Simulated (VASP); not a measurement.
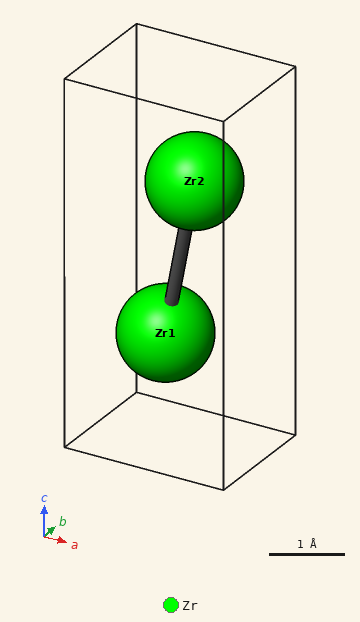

**Figure 1.** The structure as given in the input (ball-and-stick view of the cell of the calculation, seen slightly off an axis; atoms are numbered from 1 in the order of the input). An atom can appear more than once, as a periodic image.

**Zr: a changed input and its effect**

System: Zr (P6₃/mmc, 2 atoms in the cell).
Method of run 1: Kohn-Sham DFT of a periodic cell, PBEsol, VASP PAW PBE potentials, recommended, no spin polarisation (VASP 6.6.1).

The structure derives from a Materials Project entry. 

INCAR, run 1:
```
SYSTEM = Zr
ALGO = Normal
EDIFF = 1E-6
ENCUT = 700
GGA = PS
ISIF = 2
ISMEAR = 0
LASPH = .True.
LCHARG = .False.
LREAL = .False.
LWAVE = .False.
NBANDS = 19
NELM = 100
PREC = Accurate
SIGMA = 0.1
```

KPOINTS, run 1:
```
k-points
0
Gamma
  15 15 8
  0 0 0
```

POSCAR, run 1:
```
Zr
1.0
    3.1843400000      0.0000000000      0.0000000000
   -1.5921700000      2.7577200000      0.0000000000
    0.0000000000      0.0000000000      5.1189500000
Zr
2
Direct
    0.3333300000      0.6666700000      0.2500000000
    0.6666700000      0.3333300000      0.7500000000
```

Command:
```bash
cat potpaw_PBE.64/Zr_sv/POTCAR > POTCAR
mpirun -np 1 vasp_std > vasp.out
```

Hardware: 1 thread of Intel Xeon (Sapphire Rapids), 64 GiB of memory available, shared host.

OSZICAR and lines of OUTCAR (run 1):
```
N       E                     dE             d eps       ncg     rms          rms(c)
DAV:   1     0.256159379251E+03    0.25616E+03   -0.15436E+04 12160   0.157E+03
DAV:   2    -0.193621063167E+00   -0.25635E+03   -0.25112E+03 13914   0.413E+02
DAV:   3    -0.183529644505E+02   -0.18159E+02   -0.17951E+02 21758   0.836E+01
DAV:   4    -0.189352610083E+02   -0.58230E+00   -0.58162E+00 14489   0.145E+01
DAV:   5    -0.189533464523E+02   -0.18085E-01   -0.18081E-01 17980   0.179E+00    0.161E+01
DAV:   6    -0.182959246625E+02    0.65742E+00   -0.97379E-01 13295   0.742E+00    0.646E+00
DAV:   7    -0.181639009238E+02    0.13202E+00   -0.63308E-01 17513   0.516E+00    0.116E+00
DAV:   8    -0.181681460804E+02   -0.42452E-02   -0.35706E-02 15923   0.154E+00    0.230E-01
DAV:   9    -0.181683461042E+02   -0.20002E-03   -0.12947E-03 16522   0.314E-01    0.245E-02
DAV:  10    -0.181683261941E+02    0.19910E-04   -0.43039E-05 17760   0.409E-02    0.215E-02
DAV:  11    -0.181683290480E+02   -0.28539E-05   -0.80221E-06 13535   0.313E-02    0.169E-03
DAV:  12    -0.181683290356E+02    0.12438E-07   -0.21225E-07  7709   0.343E-03
   1 F= -.18168329E+02 E0= -.18163217E+02  d E =-.102235E-01
[... from OUTCAR:]
  free energy    TOTEN  =       -18.16832904 eV
  energy without entropy =      -18.15810551  energy(sigma->0) =      -18.16321727
 E-fermi :   9.2780     XC(G=0): -11.3642     alpha+bet :-16.5099
  free  energy   TOTEN  =       -18.1683290356 eV
  energy  without entropy=      -18.1581055131  energy(sigma->0) =      -18.16321727
```

For run 2 the input was changed thus:
```diff
-ENCUT = 700
+ENCUT = 520
-SIGMA = 0.1
+SIGMA = 0.5
```

Predict how the results change.

The energy of run 2 (smearing taken to zero) is 5.9 meV per atom higher, the joint effect of these numerical settings. The pressure goes from 0.04 to 0.38 GPa. The number of SCF iterations is the same. The plane waves at Γ go from 1914.0 to 1230.0. On the same kind of shared host run 2 took about 0.49 times as long.

OSZICAR and lines of OUTCAR (run 2):
```
N       E                     dE             d eps       ncg     rms          rms(c)
DAV:   1     0.214286396422E+03    0.21429E+03   -0.13271E+04 12168   0.126E+03
DAV:   2    -0.274100353432E+01   -0.21703E+03   -0.21264E+03 14017   0.369E+02
DAV:   3    -0.186538627387E+02   -0.15913E+02   -0.15752E+02 21878   0.719E+01
DAV:   4    -0.190512908938E+02   -0.39743E+00   -0.39686E+00 14294   0.117E+01
DAV:   5    -0.190635021124E+02   -0.12211E-01   -0.12209E-01 17966   0.142E+00    0.160E+01
DAV:   6    -0.184190553751E+02    0.64445E+00   -0.95598E-01 13180   0.733E+00    0.643E+00
DAV:   7    -0.182912230306E+02    0.12783E+00   -0.61812E-01 17526   0.509E+00    0.114E+00
DAV:   8    -0.182954465739E+02   -0.42235E-02   -0.35197E-02 15915   0.151E+00    0.234E-01
DAV:   9    -0.182956531687E+02   -0.20659E-03   -0.12807E-03 16483   0.310E-01    0.242E-02
DAV:  10    -0.182956330877E+02    0.20081E-04   -0.40462E-05 17595   0.385E-02    0.214E-02
DAV:  11    -0.182956353289E+02   -0.22413E-05   -0.82422E-06 13580   0.313E-02    0.194E-03
DAV:  12    -0.182956353381E+02   -0.91932E-08   -0.19632E-07  7736   0.332E-03
   1 F= -.18295635E+02 E0= -.18151378E+02  d E =-.288515E+00
[... from OUTCAR:]
  free energy    TOTEN  =       -18.29563534 eV
  energy without entropy =      -18.00712055  energy(sigma->0) =      -18.15137794
 E-fermi :   9.1805     XC(G=0): -11.3627     alpha+bet :-16.5099
  free  energy   TOTEN  =       -18.2956353381 eV
  energy  without entropy=      -18.0071205473  energy(sigma->0) =      -18.15137794
```

The two runs side by side:

| quantity | run 1 | run 2 |
| --- | --- | --- |
| outcome | converged | converged |
| free energy per atom (eV) | −9.0842 | −9.1478 |
| energy per atom, smearing taken to zero (eV) | −9.0816 | −9.0757 |
| gap on the mesh (eV) | 0.00 | 0.00 |
| pressure (GPa) | 0.04 | 0.38 |
| largest force (eV/Å) | 0.000 | 0.000 |
| SCF iterations | 12 | 12 |
| irreducible k-points | 320 | 320 |
| plane waves at Γ | 1914 | 1230 |

Timing: of two timed runs behind this (PBEsol single point; inputs of 2 atoms), the shorter took 85 s of wall time and the longer 2.9 min, on one MPI rank of Intel Xeon Platinum 8488C (Sapphire Rapids). The machines were shared with other jobs, which can slow a run.
